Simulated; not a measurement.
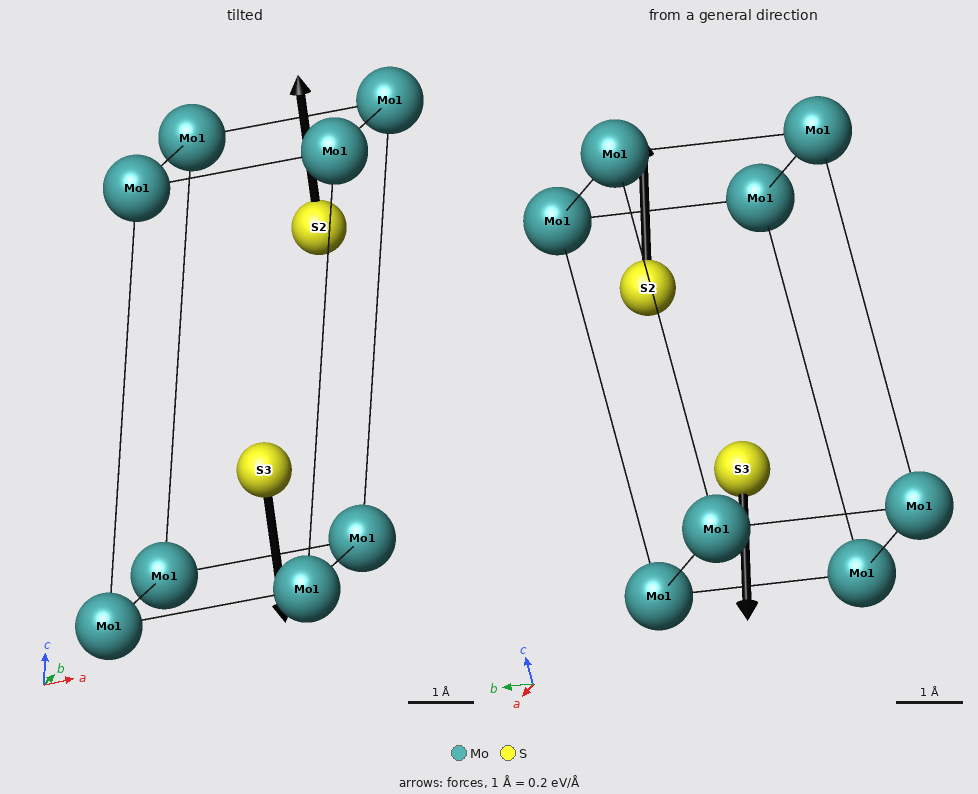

Structure drawing (spheres-only), viewed slightly off an axis and from a general direction. Lines trace the edges of the cell (the run's own, in a reduced setting). The arrows are the computed forces on the atoms.

System: MoS2. Theory: DFT, HSE06, plane waves, PAW. Numerical settings: an energy cutoff of 420 eV, k-points about 0.38 Å⁻¹ apart, no spin polarisation.

Would an optimiser stop at this geometry?

Answer. No. The atoms still feel forces of up to about 0.41 eV/Å, far above a usual threshold of 0.01 to 0.03 eV/Å.

Where does the largest force act?

Answer. S2 and S3, about 0.41 eV/Å.

It derives from a structure based on an entry of the Crystallography Open Database. The cell was then strained or its atoms displaced on purpose. It was run through an electronic-structure code as a DFT input.

The HSE06 single point behind this (3 atoms in its input) needed 5.2 min on 4 threads of Intel Xeon at 2.5 GHz (Skylake/Cascade Lake), with a peak memory of 2 GiB. The host was shared, so the time is rough. The program was a development build.
